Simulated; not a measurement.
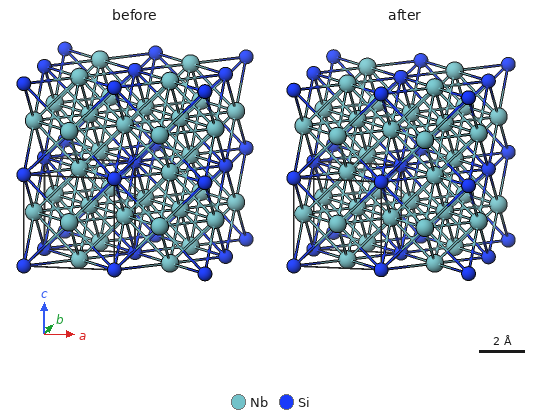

The structure of a crystal of Nb₃Si (set up in Pm-3m) (coarse preliminary run) before (left) and after (right) a relaxation, at one scale.

The picture is a ball-and-stick view of the cell of the calculation, repeated 2 × 2 × 2 with one cell outlined, seen slightly off an axis.

All numbers below come from DFT PBE, scalar-relativistic, plane waves, PAW. Set-up: plane-wave cutoff 420 eV; k-point mesh 6 × 6 × 6; occupations gaussian; smearing width 0.1 eV; no spin polarisation; cell and atoms relaxed; force threshold 0.05 eV/Å; at most 80 steps.

What changed between the two?

No atom moves by more than 0.005 Å relative to the cell. The volume changes by −10.2 %, with a = b = c 4.220 → 4.071 Å (−3.5 %). Among the contacts that change: Nb–Nb 2.984 → 2.879 Å, Nb–Si 2.984 → 2.879 Å. The space group stays Pm-3m (No. 221). After 3 accepted moves (4 points after the start) the energy has fallen by 102 meV per atom. All forces vanish by symmetry, so only the cell relaxes. The pressure goes from −15.42 to −0.08 GPa. The SCF was repeated once at an unchanged geometry on a basis and grid sized afresh for the cell, which shifted the energy by 0.3 meV per atom at most. The run took 2.8 s on 4 threads of Arm Neoverse V2, with other jobs on the host, peak memory 0.38 GiB.
